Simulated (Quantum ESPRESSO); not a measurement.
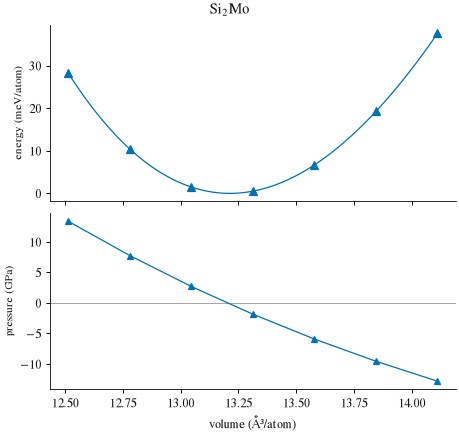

Plotted: energy and pressure against volume for Si₂Mo, space group P6_222 (No. 180).

Cell as given: a = 4.585 Å, b = 4.585 Å, c = 6.580 Å, α = 90.00°, β = 90.00°, γ = 120.00°; 9 atoms.

Calculation (Quantum ESPRESSO 7.5): plane-wave DFT, no spin polarisation; energies at scaled volumes of the given cell, shape and fractions fixed, counted from the fit's minimum, third-order Birch-Murnaghan fit. Level: PBEsol.

k mesh 7×7×4; occupations Fermi–Dirac; smearing width 0.05 eV; potentials GBRV 1.5 PBEsol; wave cutoff 612.3 eV; density cutoff 4898 eV.

**Give the fitted equation-of-state parameters.**

A third-order Birch–Murnaghan fit gives V0 = 13.21 Å³/atom, B0 = 222 GPa and B′ = 4.4.

**What does the pressure do across the range?**

It falls from 13.38 GPa at volume 12.51 Å³/atom to −12.81 GPa at 14.11 Å³/atom, and changes sign near 13.20 Å³/atom.

Keep in mind: shape and atomic fractions are frozen while scaling, which makes layered, chain and framework solids too stiff.

Cost: the PBEsol equation of state behind this (9 atoms in its input) took 11 min of wall time on 2 MPI ranks of AMD EPYC 7R43 (Zen 3). Launch command: `OMP_NUM_THREADS=1 mpirun -n 2 pw.x -nk 2 -in pw.in > pw.out`. The host was shared with other jobs.
